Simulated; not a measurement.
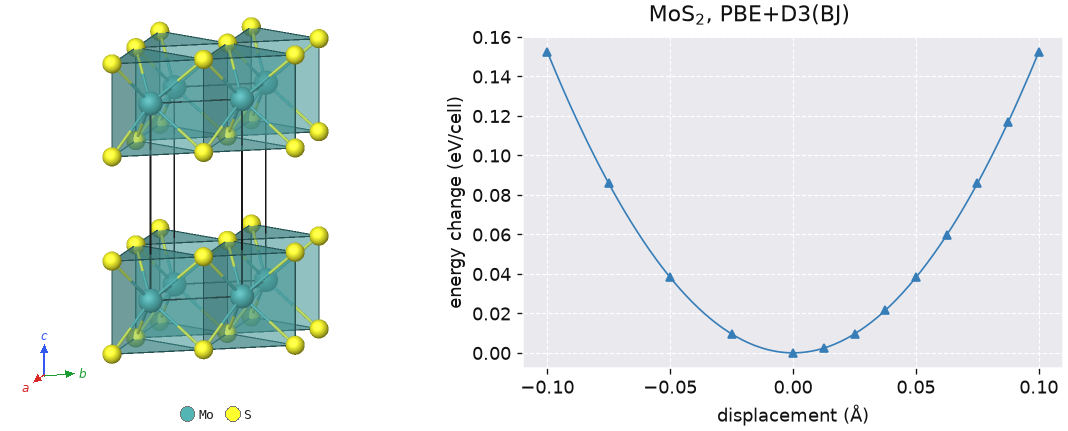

The figure shows the energy change against displacement for MoS₂, space group P-6m2 (No. 187). The cell is drawn beside the plot.

Structure:
```xyz
3
Lattice="3.1497 0.0000 0.0000 -1.5749 2.7277 0.0000 0.0000 0.0000 6.6475" Properties=species:S:1:pos:R:3 pbc="T T T"
Mo    0.0000    0.0000    0.0000
S     0.0000    1.8185    1.5666
S     0.0000    1.8185    5.0809
```

How it was computed, with an electronic-structure code: all atoms of one element of a crystal moved along a line, all else fixed, by plane-wave density functional theory with PAW datasets, free energies less that of the undisturbed cell, pressure positive in compression; scalar-relativistic. Level: PBE with D3(BJ), no spin polarisation.

wave cutoff 420 eV; k mesh 12×12×4; occupations Gaussian; smearing width 0.05 eV; k shift (0, 0, 0) (mesh steps); start relaxed; moved element S; direction (0, 0, 1) (Cartesian unit vector).

The points at displacement −0.075, −0.025, 0.05 and 0.1 follow from computed ones by symmetry.

From this curve and the settings, what does the calculation give for the force along the direction (sum over moved atoms), pressure and gap on the k mesh at the same points?

The force along the direction (sum over moved atoms) falls from 3.04 eV/Å at displacement −0.1000 Å to −3.04 eV/Å at 0.1000 Å, and changes sign near 0.000 Å. The pressure goes from 0.853 GPa at displacement −0.1000 Å to 0.853 GPa at 0.1000 Å, not monotonically, with a low of −0.007 GPa at 0.0000 Å. The gap on the k mesh stays open and runs from 1.003 eV at displacement −0.1000 Å to 1.003 eV at 0.1000 Å, with its largest value, 1.207 eV, at 0.0000 Å.

| displacement (Å) | force along the direction (sum over moved atoms) (eV/Å) | pressure (GPa) | gap on the k mesh (eV) |
| --- | --- | --- | --- |
| −0.1000 | 3.04 | 0.853 | 1.003 |
| −0.0750 | 2.29 | 0.478 | 1.089 |
| −0.0500 | 1.53 | 0.209 | 1.153 |
| −0.0250 | 0.76 | 0.047 | 1.193 |
| 0.0000 | 0.00 | −0.007 | 1.207 |
| 0.0125 | −0.38 | 0.007 | 1.203 |
| 0.0250 | −0.76 | 0.047 | 1.193 |
| 0.0375 | −1.15 | 0.115 | 1.176 |
| 0.0500 | −1.53 | 0.209 | 1.153 |
| 0.0625 | −1.91 | 0.330 | 1.124 |
| 0.0750 | −2.29 | 0.478 | 1.089 |
| 0.0875 | −2.66 | 0.652 | 1.049 |
| 0.1000 | −3.04 | 0.853 | 1.003 |

Time and hardware: 9 of the runs behind this (PBE+D3(BJ) single point; inputs of 3 atoms) took 1.4 to 2.3 s of wall time each (median 1.7 s), on one thread of AMD EPYC 9R45 (Zen 5). Launch command: `dft run input.yaml --threads 1 --pin off --max-ram 2560MiB --backend cpu --events-out ev --progress --plain --runs-dir out`. The hosts were shared, and the program was a development build.
